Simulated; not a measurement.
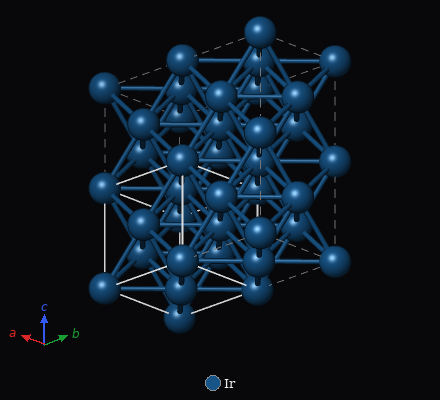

Ir (Fm-3m, No. 225): coordinates from a relaxation with DFT r2SCAN, scalar-relativistic, plane waves, PAW.

```cif
data_structure
_symmetry_space_group_name_H-M 'Fm-3m'
_symmetry_Int_Tables_number 225
_cell_length_a 3.8442
_cell_length_b 3.8442
_cell_length_c 3.8442
_cell_angle_alpha 90.000
_cell_angle_beta 90.000
_cell_angle_gamma 90.000
_cell_volume 56.81
loop_
_atom_site_label
_atom_site_type_symbol
_atom_site_symmetry_multiplicity
_atom_site_Wyckoff_symbol
_atom_site_fract_x
_atom_site_fract_y
_atom_site_fract_z
_atom_site_occupancy
Ir1 Ir 4 a 0.00000 0.00000 0.00000 1
```

Q: What will a map of the projected electrostatic potential along [111] show? Computed as the sum of neutral-atom potentials (tabulated electron scattering factors, B = 0.5 Å²) projected along the beam and smoothed by 0.25 Å; brighter is more positive. The display is stretched by a gamma of 0.7; percentages refer to the linear signal.

A: The columns repeat on a hexagonal net with a repeat of 1.57 Å (plane group p6mm). All columns are alike (Ir). The shortest distance between visible columns is 1.57 Å in projection. Along the beam the structure repeats every 6.66 Å.

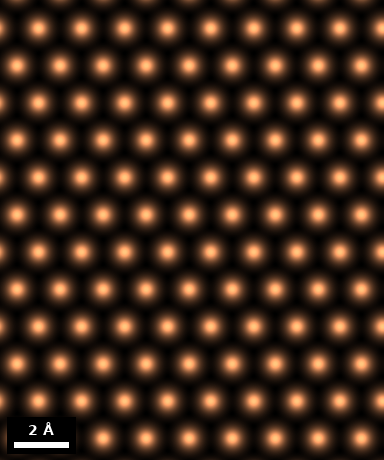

The simulated image.

Q: What mean inner potential do neutral atoms give for this crystal?

A: About 39 V (the sum of the forward scattering factors over the cell volume; bonding usually lowers the true value).

The r2SCAN cell relaxation behind this took 24 s of wall time on one thread (processor not recorded). The program was a development build.
